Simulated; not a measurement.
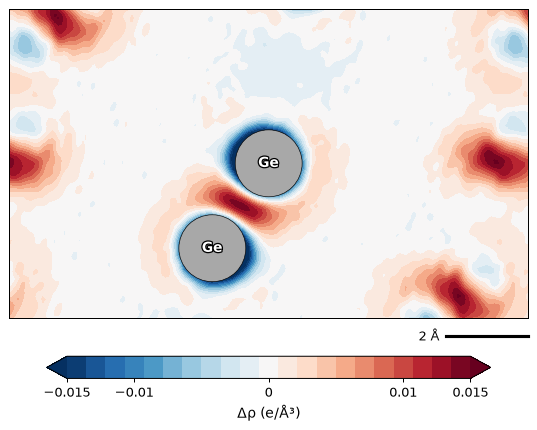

Ge. Difference of the valence pseudo-densities of two functionals at the same geometry, on the (111) plane of the calculation cell: r2SCAN less LDA.

Space group P6₃mc; a cell that goes back to a database of computed crystals (as listed there, or changed since), not necessarily the ambient phase.

Both computed with an electronic-structure code (plane waves, PAW), on the same k-point mesh. Grey discs cover the atomic cores.

```
Ge
1.0
     4.10371    0.00000    0.00000
    -2.05185    3.55391    0.00000
     0.00000    0.00000   11.13803
Ge
4
Direct
  0.66667 0.33333 0.41485
  0.33333 0.66667 0.91485
  0.00000 0.00000 0.47745
  0.00000 0.00000 0.97745
```

What does the difference map show?

Answer. Against LDA, r2SCAN gives a change of +0.015 e/Å³ at the midpoint of Ge–Ge.

Wall times with 4 atoms in the input: LDA single point, 4.1 s; r2SCAN single point, 10 s. They ran on one thread of Intel Xeon at 2.3 GHz. The times give a sense of scale, and aren't a controlled comparison. The hosts were shared, and the program was a development build.
